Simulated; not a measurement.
The coordinates of a crystal:

```cif
data_structure
_symmetry_space_group_name_H-M 'P 1'
_symmetry_Int_Tables_number 1
_cell_length_a 3.3572
_cell_length_b 3.3572
_cell_length_c 5.6495
_cell_angle_alpha 90.000
_cell_angle_beta 90.000
_cell_angle_gamma 120.000
_cell_volume 55.14
loop_
_atom_site_label
_atom_site_type_symbol
_atom_site_fract_x
_atom_site_fract_y
_atom_site_fract_z
_atom_site_occupancy
In1 In 0.00000 0.00000 0.02076 1
Ga1 Ga 0.66667 0.33333 0.50121 1
N1 N 0.66667 0.33333 0.09998 1
N2 N 0.00000 0.00000 0.61965 1
```

> Say what kind of structure these coordinates give.

Chemical formula InGaN$_{2}$. It belongs to space group P3m1 (No. 156) and has a primitive hexagonal lattice. One cell contains 1 In, 1 Ga, 2 N, 4 atoms in all. Each In atom has four N in a distorted tetrahedral arrangement at 1.99 to 2.27 Å around it. Ga is linked to four N in a distorted tetrahedral arrangement at 2.05 to 2.27 Å. N takes two kinds of site: 1c with three In and one Ga in a distorted tetrahedral arrangement (1.99 Å to In, 2.27 Å to Ga); 1a with three Ga and one In in a distorted tetrahedral arrangement (2.05 Å to Ga, 2.27 Å to In). The bonds build a three-dimensional framework.

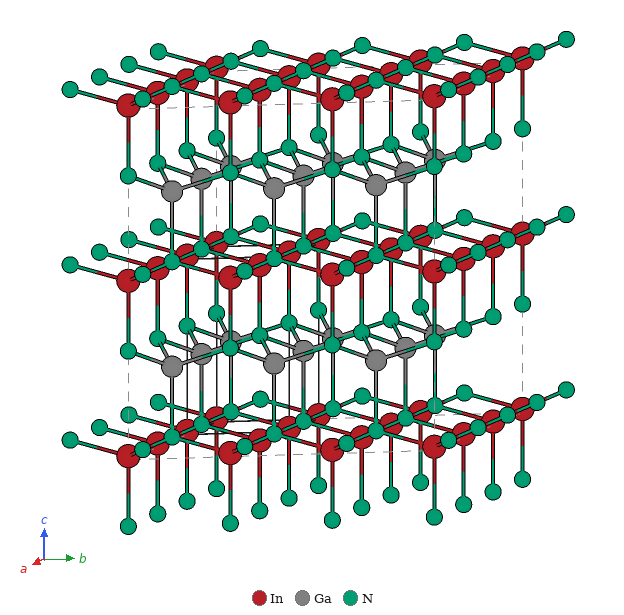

The crystal in a ball-and-stick representation, seen slightly off an axis. One conventional unit cell is drawn solid; the view covers 3×3×2 cells. A few atoms beyond the faces are included. Colours: indium red, gallium grey, nitrogen teal.

The model was built from a structure listed in the Materials Project. The cell was then strained or its atoms displaced on purpose. A calculation with the program used it as input.

At this level of theory the cell isn't at rest (compressed, at 8 GPa and force components up to 3.3 eV/Å), so its distances can differ from those at equilibrium, the more so the softer the solid.

Cost: the PBE single point behind this (4 atoms in its input) needed 29 s (wall time) on one thread (processor not recorded). Command: `dft run input.yaml --threads 1 --pin off --max-ram 1331MiB --backend cpu --events-out ev --progress --plain --runs-dir out`. The program was a development build.
